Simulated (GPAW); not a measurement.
# AlNi3 (Pm-3m) in GPAW: equation of state

How stiff is AlNi3 in PBEsol, and what volume does it want? The cell is scaled to several volumes.

Program: GPAW 26.7.0. These are calculated values, not measurements. Logs are shortened: lines on timing, memory, paths and dates and some standing lists are left out, and cuts for length are marked. The log counts tension as positive stress, the text compression.

### 1 The structure

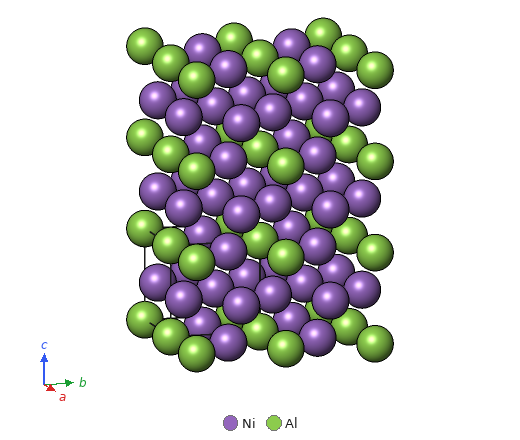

The structure, seen slightly off an axis (nickel purple, aluminium green).

The cell is a database's computed one.

### 2 Equation of state, PBEsol, collinear spin, ferromagnetic start

Input file run.py:

```python
from ase import Atoms
from ase.eos import EquationOfState
from ase.io import Trajectory
from ase.units import GPa
from gpaw import GPAW, PW, setup_paths

setup_paths.insert(0, '.')

atoms = Atoms(['Ni', 'Ni', 'Ni', 'Al'],
              cell=[[3.5230547267, 0.0, 0.0],
                    [0.0, 3.5230547267, 0.0],
                    [0.0, 0.0, 3.5230547267]],
              scaled_positions=[[0.5, 0.5, 0.0],
                                [0.5, 0.0, 0.5],
                                [0.0, 0.5, 0.5],
                                [0.0, 0.0, 0.0]],
              pbc=True)
atoms.set_initial_magnetic_moments([1.0, 1.0, 1.0, 0.0])

traj = Trajectory('eos.traj', 'w')
volumes, energies = [], []
for x in [0.94, 0.96, 0.98, 1.0, 1.02, 1.04, 1.06]:
    a = atoms.copy()
    a.set_cell(atoms.cell * x**(1 / 3), scale_atoms=True)
    calc = GPAW(mode=PW(600),
                xc='PBEsol',
                kpts={'size': (8, 8, 8), 'gamma': True},
                occupations={'name': 'fermi-dirac', 'width': 0.05},
                nbands=45,
                convergence={'density': 1e-05, 'energy': 1e-05},
                maxiter=150,
                txt=f'eos-{x:.2f}.txt')
    a.calc = calc
    energies.append(a.get_potential_energy(force_consistent=True))
    volumes.append(a.get_volume())
    p = -a.get_stress()[:3].mean() / GPa
    calc.write(f'eos-{x:.2f}.gpw')
    traj.write(a)
    print(f'{x:.2f} {volumes[-1]:10.4f} A^3 {energies[-1]:14.6f} eV {p:9.3f} GPa', flush=True)

v0, e0, B = EquationOfState(volumes, energies, eos='birchmurnaghan').fit()
print(f'V0 = {v0:.4f} A^3, E0 = {e0:.6f} eV, B0 = {B / GPa:.2f} GPa')
```

Potentials or basis: PAW data sets generated in the run's folder for this functional, pw.

Run with:

```
> gpaw-setup -f PBEsol Al Ni
> OMP_NUM_THREADS=1 python run.py
```

Output:

```text
__  _  _
 | _ |_)|_||  |
 |__||  | ||/\| - 26.7.0

Input parameters:
  mode=PW(ecut=600.0),
  convergence={'density': 1e-05, 'energy': 1e-05},
  kpts=MonkhorstPack(size=(8, 8, 8), gamma=True),
  maxiter=150,
  nbands=45,
  occupations=Occupations(name='fermi-dirac', width=0.05),
  xc=XC(name='PBEsol')

Diagonalizing LCAO Hamiltonian
Converting LCAO to pw mode
   .-------.
  /|       |
 * |       |
 |Ni       |
 | .-Ni----.
 |/   Ni  /
 Al------*

Atoms  # Å, Bohr magnetons
|   | symbol |        x |        y |        z |    initial magnetic moments |
|---|--------|----------|----------|----------|-----------------------------|
| 0 |     Ni | 1.725568 | 1.725568 | 0.000000 | ( 0.0000,  0.0000,  1.0000) |
| 1 |     Ni | 1.725568 | 0.000000 | 1.725568 | ( 0.0000,  0.0000,  1.0000) |
| 2 |     Ni | 0.000000 | 1.725568 | 1.725568 | ( 0.0000,  0.0000,  1.0000) |
| 3 |     Al | 0.000000 | 0.000000 | 0.000000 | ( 0.0000,  0.0000,  0.0000) |

Unit cell  # Å
| periodic |        x |        y |        z |  lengths |    angles |
|----------|----------|----------|----------|----------|-----------|
|      yes | 3.451135 | 0.000000 | 0.000000 | 3.451135 | 90.000000 |
|      yes | 0.000000 | 3.451135 | 0.000000 | 3.451135 | 90.000000 |
|      yes | 0.000000 | 0.000000 | 3.451135 | 3.451135 | 90.000000 |

Number of symmetries: 48
Symmetry operations  # r_c * U_cc + t_c -> r_c
|    | kind |            matrix            |
|----|------|------------------------------|
|  0 |  E   |  1, 0, 0,  0, 1, 0,  0, 0, 1 |
|  1 |  σ   |  1, 0, 0,  0, 1, 0,  0, 0,-1 |
|  2 |  σ   |  1, 0, 0,  0, 0, 1,  0, 1, 0 |
|  3 |  C4  |  1, 0, 0,  0, 0, 1,  0,-1, 0 |
|  4 |  C4  |  1, 0, 0,  0, 0,-1,  0, 1, 0 |
|  5 |  σ   |  1, 0, 0,  0, 0,-1,  0,-1, 0 |
|  6 |  σ   |  1, 0, 0,  0,-1, 0,  0, 0, 1 |
|  7 |  C2  |  1, 0, 0,  0,-1, 0,  0, 0,-1 |
|  8 |  σ   |  0, 1, 0,  1, 0, 0,  0, 0, 1 |
|  9 |  C2  |  0, 1, 0,  1, 0, 0,  0, 0,-1 |
| 10 |  C3  |  0, 1, 0,  0, 0, 1,  1, 0, 0 |
| 11 |  S6  |  0, 1, 0,  0, 0, 1, -1, 0, 0 |
| 12 |  S6  |  0, 1, 0,  0, 0,-1,  1, 0, 0 |
| 13 |  C3  |  0, 1, 0,  0, 0,-1, -1, 0, 0 |
| 14 |  C4  |  0, 1, 0, -1, 0, 0,  0, 0, 1 |
| 15 |  S4  |  0, 1, 0, -1, 0, 0,  0, 0,-1 |
| 16 |  C3  |  0, 0, 1,  1, 0, 0,  0, 1, 0 |
| 17 |  S6  |  0, 0, 1,  1, 0, 0,  0,-1, 0 |
| 18 |  σ   |  0, 0, 1,  0, 1, 0,  1, 0, 0 |
| 19 |  C4  |  0, 0, 1,  0, 1, 0, -1, 0, 0 |
| 20 |  C2  |  0, 0, 1,  0,-1, 0,  1, 0, 0 |
| 21 |  S4  |  0, 0, 1,  0,-1, 0, -1, 0, 0 |
| 22 |  S6  |  0, 0, 1, -1, 0, 0,  0, 1, 0 |
| 23 |  C3  |  0, 0, 1, -1, 0, 0,  0,-1, 0 |
| 24 |  S6  |  0, 0,-1,  1, 0, 0,  0, 1, 0 |
| 25 |  C3  |  0, 0,-1,  1, 0, 0,  0,-1, 0 |
| 26 |  C4  |  0, 0,-1,  0, 1, 0,  1, 0, 0 |
| 27 |  σ   |  0, 0,-1,  0, 1, 0, -1, 0, 0 |
| 28 |  S4  |  0, 0,-1,  0,-1, 0,  1, 0, 0 |
| 29 |  C2  |  0, 0,-1,  0,-1, 0, -1, 0, 0 |
| 30 |  C3  |  0, 0,-1, -1, 0, 0,  0, 1, 0 |
| 31 |  S6  |  0, 0,-1, -1, 0, 0,  0,-1, 0 |
| 32 |  C4  |  0,-1, 0,  1, 0, 0,  0, 0, 1 |
| 33 |  S4  |  0,-1, 0,  1, 0, 0,  0, 0,-1 |
| 34 |  S6  |  0,-1, 0,  0, 0, 1,  1, 0, 0 |
| 35 |  C3  |  0,-1, 0,  0, 0, 1, -1, 0, 0 |
| 36 |  C3  |  0,-1, 0,  0, 0,-1,  1, 0, 0 |
| 37 |  S6  |  0,-1, 0,  0, 0,-1, -1, 0, 0 |
| 38 |  σ   |  0,-1, 0, -1, 0, 0,  0, 0, 1 |
| 39 |  C2  |  0,-1, 0, -1, 0, 0,  0, 0,-1 |
| 40 |  σ   | -1, 0, 0,  0, 1, 0,  0, 0, 1 |
| 41 |  C2  | -1, 0, 0,  0, 1, 0,  0, 0,-1 |
| 42 |  C2  | -1, 0, 0,  0, 0, 1,  0, 1, 0 |
| 43 |  S4  | -1, 0, 0,  0, 0, 1,  0,-1, 0 |
| 44 |  S4  | -1, 0, 0,  0, 0,-1,  0, 1, 0 |
| 45 |  C2  | -1, 0, 0,  0, 0,-1,  0,-1, 0 |
| 46 |  C2  | -1, 0, 0,  0,-1, 0,  0, 0, 1 |
| 47 |  i   | -1, 0, 0,  0,-1, 0,  0, 0,-1 |

BZ-sampling:
  Number of BZ points: 512
  Number of IBZ points: 35

  Monkhorst-Pack size: [8, 8, 8]
  Monkhorst-Pack shift: [0.0625, 0.0625, 0.0625]

K-points  # in reciprocal-cell coordinates
|     |                                coordinates |     weight |
|-----|--------------------------------------------|------------|
|   0 | (  0.00000000,   0.00000000,   0.00000000) | 0.00195312 |
|   1 | (  0.12500000,   0.00000000,   0.00000000) | 0.01171875 |
|   2 | (  0.12500000,   0.12500000,   0.00000000) | 0.02343750 |
|   3 | (  0.12500000,   0.12500000,   0.12500000) | 0.01562500 |
|   4 | (  0.25000000,   0.00000000,   0.00000000) | 0.01171875 |
|   5 | (  0.25000000,   0.12500000,   0.00000000) | 0.04687500 |
|   6 | (  0.25000000,   0.12500000,   0.12500000) | 0.04687500 |
|   7 | (  0.25000000,   0.25000000,   0.00000000) | 0.02343750 |
|   8 | (  0.25000000,   0.25000000,   0.12500000) | 0.04687500 |
|   9 | (  0.25000000,   0.25000000,   0.25000000) | 0.01562500 |
| ... |                                            |            |
|  34 | (  0.50000000,   0.50000000,   0.50000000) | 0.00195312 |

Plane wave coefficients: 1406
Cutoff: 600.0 eV

Spin-components: 2 (collinear spins)
Bands:           45
Projectors:      23
Spin-degeneracy: 1
Datatype:        complex128

Parallelization:
  kpt:    1
  domain: 1
  band:   1

Density:
  Valence electrons: 51.0
  Components: 2
  Grid points: [20 20 20]
  Charge: 0.0  # |e|

Potential:
  Grid points: [20 20 20]

species:
  Ni:
    name:    Nickel
    Z:       28.0
    valence: 16
    core:    12
    charge:  0.0  # [|e|]
    compensation charges:
      type: gauss
      rc: 0.36  # [Å]
      lmax: 2
    cutoffs:
      filter: 2.14  # [Å]
      core: 1.98  # [Å]
    projectors
    | kind |    occ | energy [eV] | rcut [Å] |
    |------|--------|-------------|----------|
    |   4s |  2.000 |      -5.661 |    1.164 |
    |   3p |  6.000 |     -71.261 |    1.207 |
    |   4p |  0.000 |      -1.193 |    1.207 |
    |   3d |  8.000 |      -8.901 |    1.138 |
    |    s |        |      21.550 |    1.164 |
    |    d |        |      18.310 |    1.138 |

    Using partial waves for Ni as LCAO basis

  Al:
    name:    Aluminium
    Z:       13.0
    valence: 3
    core:    10
    charge:  0.0  # [|e|]
    compensation charges:
      type: gauss
      rc: 0.34  # [Å]
      lmax: 2
    cutoffs:
      filter: 1.91  # [Å]
      core: 2.36  # [Å]
    projectors
    | kind |    occ | energy [eV] | rcut [Å] |
    |------|--------|-------------|----------|
    |   3s |  2.000 |      -7.715 |    1.085 |
    |   3p |  1.000 |      -2.689 |    1.085 |
    |    s |        |      19.497 |    1.085 |
    |    p |        |      24.522 |    1.085 |
    |    d |        |       0.000 |    1.085 |

    Using partial waves for Al as LCAO basis

Reference energy: -130587.894217  # eV

eigensolver:
  PPCG
  Converge bands: occupied
  niter=2

density mixing:
  MSR1-Mixer
  Pratt-step length: 0.05
  Maximum mixing coefficient: 0.75
  Old densities: 10
  SVD Regularization: 0.005
  Good broyden scale: 1.0
  Trust region scale: 1.0
  Backstep threshold: 4.0
  History deletion threshold: 6.0
  Fourier metric: weight=20.0, sigma=0.015

occupation numbers:
  Fermi-Dirac:
    width: 0.0500  # eV

poisson solver:
  ecut: 4800.0  # eV

xc functional:
  name: PBEsol with 2 nearest neighbor stencil

convergence criteria:
- Maximum integral of absolute [dens]ity change: 1e-05 electrons / valence electron
- Maximum [total energy] change in last 3 cyles: 1e-05 eV / valence electron
- Maximum integral of absolute [eigenst]ate change: 4e-08 eV^2 / valence electron
maximum number of iterations: 150

SCF iterations
|iter     | |      energy | eigst |  dens |  magmom |
|---------|-|-------------|-------|-------|---------|
|iter:   1| |  -28.826780 | +0.65 |       |  +3.0045|
|iter:   2| |  -29.052252 | -1.27 | -1.19 |  +2.9050|
|iter:   3| |  -29.384765 | -2.80 | -1.26 |  +2.2853|
|iter:   4| |  -29.525512 | -2.54 | -1.33 |  +1.3691|
|iter:   5| |  -29.568624 | -3.20 | -1.81 |  +0.9179|
|iter:   6| |  -29.571793 | -4.01 | -2.19 |  +0.6984|
|iter:   7| |  -29.572491 | -5.09 | -2.53 |  +0.6393|
|iter:   8| |  -29.572570 | -4.88 | -2.71 |  +0.6057|
|iter:   9| |  -29.572208c| -5.57 | -3.06 |  +0.5872|
|iter:  10| |  -29.572156c| -7.33 | -3.94 |  +0.5820|
|iter:  11| |  -29.572114c| -7.79c| -4.39 |  +0.5779|
|iter:  12| |  -29.572092c| -8.43c| -4.72 |  +0.5759|
|iter:  13| |  -29.572089c| -8.61c| -5.27c|  +0.5755|

Converged in 13 steps
Energy contributions relative to reference atoms: (reference = -130587.894217)

Energy contributions:
  Kinetic:          35.260989
  Coulomb:         -23.585620
  Zero:              0.191298
  External:          0.000000
  Xc:              -41.423499
  Entropy:          -0.030516
  Spinorbit:         0.000000
  ----------------------------
  Free energy:     -29.587347
  Extrapolated:    -29.572089

dipole moment: (-12.993328, -12.993328, -12.993328)  # |e|*Ang

Total magnetic moment: (0.000000, 0.000000, 0.575507)

Local magnetic moments
|        x |        y |         z |
|----------|----------|-----------|
| 0.000000 | 0.000000 |  0.209726 |  # Ni   0
| 0.000000 | 0.000000 |  0.209726 |  # Ni   1
| 0.000000 | 0.000000 |  0.209726 |  # Ni   2
| 0.000000 | 0.000000 | -0.010694 |  # Al   3

Fermi level: 9.631
Eigenvalues  # (at kpt = [0.000, 0.000, 0.000])
| band index |      eig [eV] | occ [0-1] |      eig [eV] | occ [0-1] |
|------------|---------------|-----------|---------------|-----------|
|          0 |       -53.967 |     1.000 |       -53.712 |     1.000 |
|        ... |               |           |               |           |
|         14 |         5.875 |     1.000 |         6.093 |     1.000 |
|         15 |         5.875 |     1.000 |         6.093 |     1.000 |
|         16 |         8.108 |     1.000 |         8.290 |     1.000 |
|         17 |         8.108 |     1.000 |         8.290 |     1.000 |
|         18 |         8.108 |     1.000 |         8.290 |     1.000 |
|         19 |         9.068 |     1.000 |         9.226 |     1.000 |
|         20 |         9.068 |     1.000 |         9.226 |     1.000 |
|         21 |         9.429 |     0.983 |         9.662 |     0.350 |
|         22 |         9.677 |     0.284 |        10.014 |     0.000 |
|         23 |         9.677 |     0.284 |        10.014 |     0.000 |
|         24 |         9.677 |     0.284 |        10.014 |     0.000 |
|         25 |        10.403 |     0.000 |        10.385 |     0.000 |
|         26 |        10.403 |     0.000 |        10.385 |     0.000 |
|         27 |        10.403 |     0.000 |        10.385 |     0.000 |
|         28 |        16.792 |     0.000 |        16.879 |     0.000 |
|        ... |               |           |               |           |
|         44 |        36.775 |     0.000 |        36.770 |     0.000 |

No gap
No difference between direct/indirect transitions

Stress tensor  # eV/Ang^3
|         x |         y |         z |
|-----------|-----------|-----------|
| -0.102616 |  0.000000 |  0.000000 |
|  0.000000 | -0.102616 |  0.000000 |
|  0.000000 |  0.000000 | -0.102616 |

# Writing to eos-0.94.gpw (mode='')
```

Wall time 4.8 min (1 thread of AMD EPYC 9R45 (Zen 5), shared host); peak memory 0.4 GiB.

Results:

| Quantity | Value |
| --- | --- |
| Equilibrium volume | 11.01 Å³/atom |
| Bulk modulus | 205 GPa |
| Pressure derivative of the bulk modulus | 4.6 |

Energy against volume, from the lowest point:
```tsv
volume (Å³/atom)	energy (meV/atom)
10.276	34.95
10.495	16.33
10.713	4.93
10.932	0.00
11.151	0.87
11.369	6.91
11.588	17.58
```

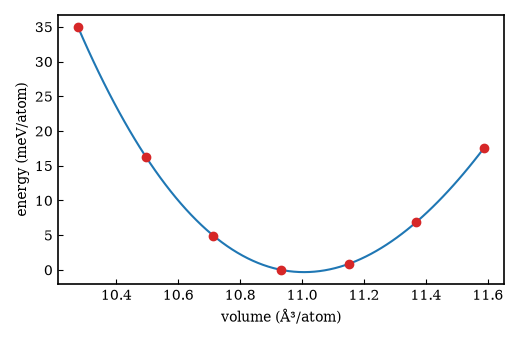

E(V) and its fit.

Caveat: the stock nickel data set gives pressures a few GPa off other programs. Zero-point motion and thermal expansion aren't in these numbers.
